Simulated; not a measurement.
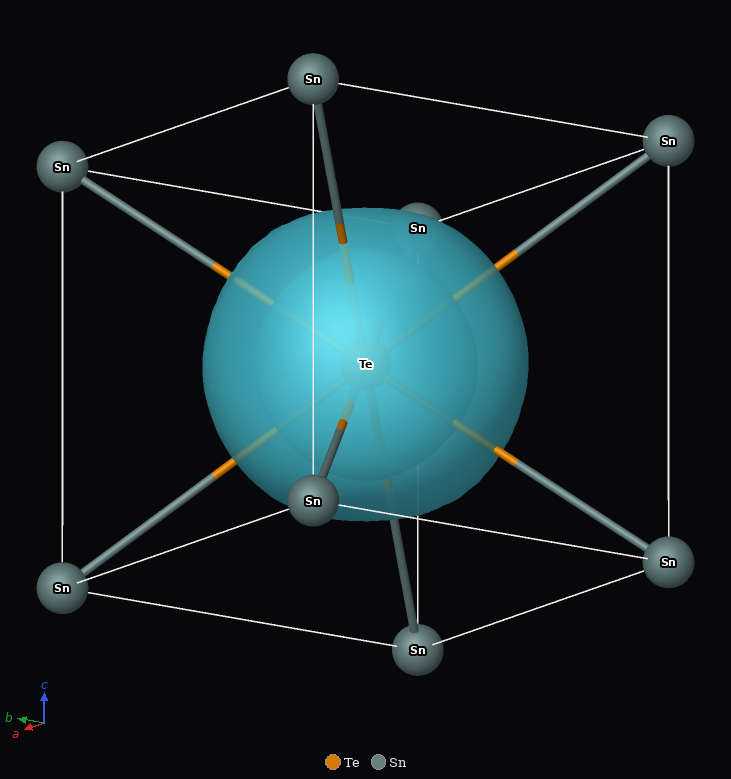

Figure 1: SnTe. Isosurface of the ELF at 0.55 (cyan), seen at an oblique angle. Only the valence region is drawn (cores and ρ < 0.01 e/Å³ removed). Sticks mark near contacts.

Space group Pm-3m; a cell that goes back to a database of computed crystals (as listed there, or changed since), not necessarily the ambient phase; computed pressure about −3 GPa in this cell.

Computed with an electronic-structure code, Kohn-Sham DFT of a periodic cell, PBE, built-in PAW.

```
Te Sn
1.0
     3.98128    0.00000    0.00000
     0.00000    3.98128    0.00000
     0.00000    0.00000    3.98128
Te Sn
1 1
Direct
  0.50000 0.50000 0.50000
  0.00000 0.00000 0.00000
```

### Identify the bonds, lone pairs and shells in this picture.

At this value the surface marks out one region wrapped around Te (its valence shell), counted in one cell of 2 atoms. Regions shared between cells count once. Profiles from the grid: Sn–Te (3.45 Å): the ELF peaks at about 0.65 in the valence shell of Te, 1.3 Å from its nucleus, and drops to about 0.30 between the two atoms.

Time and hardware: the PBE single point behind this (2 atoms in its input) took 2 s of wall time on 2 threads of Arm Neoverse N1, with a peak memory of 0.32 GiB. Launch command: `dft run input.yaml --threads 2 --pin off --max-ram 5120MiB --backend cpu --events-out ev --progress --plain --runs-dir out`. The host was shared, and the program was a development build.
